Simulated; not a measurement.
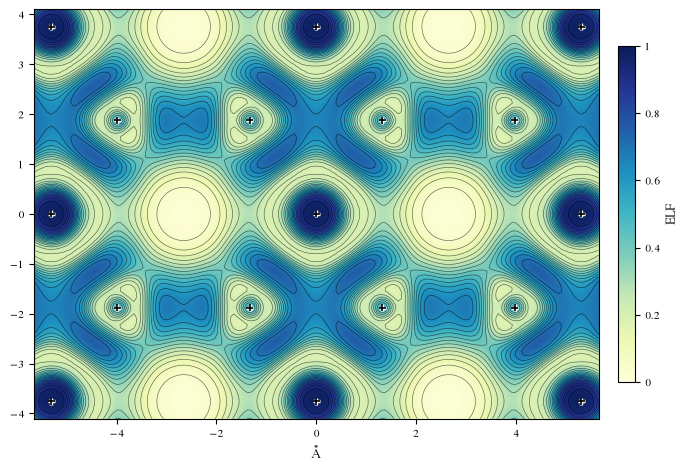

The electron localisation function on a plane through atoms (crosses mark nuclei in the plane).

Computed with an electronic-structure code, DFT PBEsol, scalar-relativistic, plane waves, PAW.

Candidates:
A. CoSi2, a = 5.31 Å, b = 5.31 Å, c = 5.31 Å, α = 90.00°, β = 90.00°, γ = 90.00°. Space group Fm-3m; computed without spin polarisation.
B. Co4Si8Ni (slab), a = 3.76 Å, b = 5.31 Å, c = 24.63 Å, α = 90.00°, β = 90.00°, γ = 90.00°. Not relaxed (largest force component 1.1 eV/Å); the program warned that a starting moment wasn't kept; spin-polarised, but the moments vanished.

### Which candidate gave the map?

Candidate A: CoSi2 on the (011) plane of the conventional cell, which holds Co and Si. Co–Si (2.30 Å): the ELF peaks at about 0.75 in the valence shell of Si, 0.9 Å from its nucleus, and is about 0.50 at the midpoint.

Wall time of the runs: PBEsol cell relaxation (3 atoms), 44 s on one thread of AMD EPYC 7R43 (Zen 3); PBEsol single point (13 atoms), 91 s on 4 threads of Arm Neoverse V2. This isn't a like-for-like benchmark. The hosts were shared, so the times are rough. The program was a development build.
